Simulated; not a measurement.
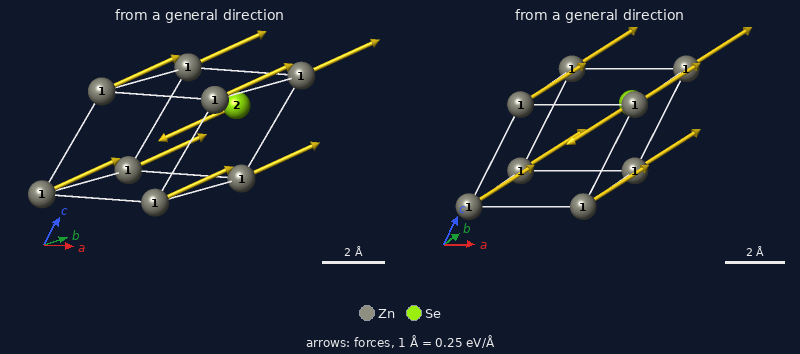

A spheres-only rendering, viewed from two general directions. The simulation cell is outlined; an atom on or near a face, edge or corner is repeated at each equivalent position. The arrows are the computed forces on the atoms.

System: ZnSe. Setup: unnamed code, DFT r2SCAN, scalar-relativistic, plane waves, PAW; a kinetic-energy cutoff of 500 eV, Brillouin-zone sampling on a 10×10×10 mesh, Gaussian smearing of 0.05 eV, no spin polarisation.

Judging by the arrows, is the geometry relaxed?

No. The atoms still feel forces of up to about 0.6 eV/Å, far above a usual threshold of 0.01 to 0.03 eV/Å.

On which atom is the force largest?

Zn1 and Se2, about 0.6 eV/Å.

The initial geometry was a structure as deposited in the Crystallography Open Database. The cell was then strained or its atoms displaced on purpose. It was the input of a calculation with the program.

Timing: the r2SCAN single point behind this (2 atoms in its input) took 10 s of wall time on one thread of Intel Xeon 6975P-C (Granite Rapids), with a peak memory of 0.57 GiB. The host was shared with other jobs. The program was a development build.
